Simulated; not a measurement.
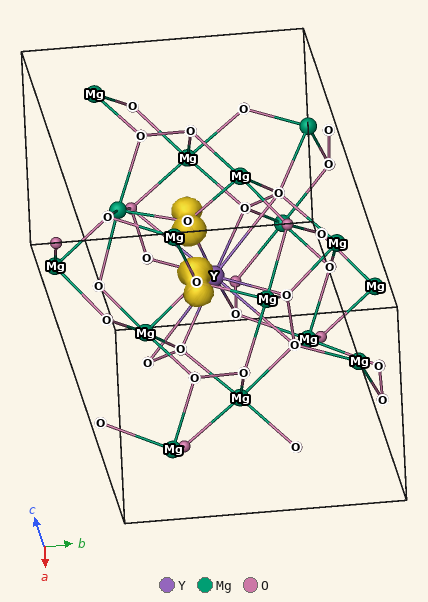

*Y on a magnesium site in MgO2 (48-site supercell, relaxed). Spin density (up less down): yellow surfaces at +0.2, none at −0.2 e/Å³, in the supercell (defect at the centre) seen at an oblique angle.*

Host space group Pa-3; k mesh 2×2×2, Gaussian smearing of 0.05 eV; spin-polarised. The Y atom has relaxed 0.3 Å away from where it was put; distances are from its end position. The host cell comes from a database of computed structures, not from a measurement. Periodic copies of the defect are only 8.4 Å apart, so its states may overlap. The defect started at one place with small seeded moments; other sites and spin states weren't tried.

Level of theory: DFT PBE, scalar-relativistic, plane waves, PAW.

In a PAW calculation such maps are meaningful between the atoms, not at the nuclei.

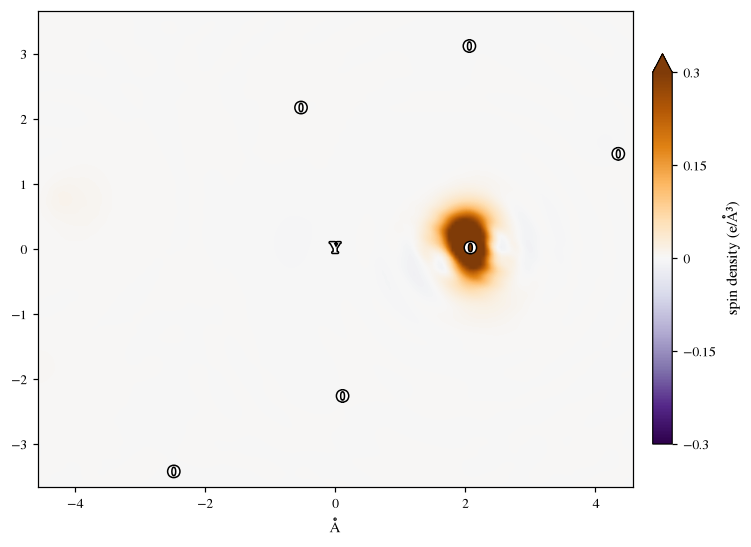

Second picture: a map on a plane through the defect site (centre) and two of its neighbours; periodic copies of the defect may show near the edges.

Question: What does the spin density show?

Answer: The supercell carries 1.0 μB.
- The unpaired spin is localised: about 90 % of it stands above the even share that like atoms far from the site hold, and about 45 % lies on the seven atoms within 2.4 Å of the site, out of 48. The largest shares are on one O atom 2.6 Å from the site (45 %) and one O atom 2.1 Å from the site (45 %).
- Shares are sums over atomic cells sized by the Bader volumes.

Run times: 110 s (neutral defect) and 2.9 s (perfect supercell), on 4 threads of Intel(R) Xeon(R) 6975P-C (Granite Rapids), with other jobs on the host.
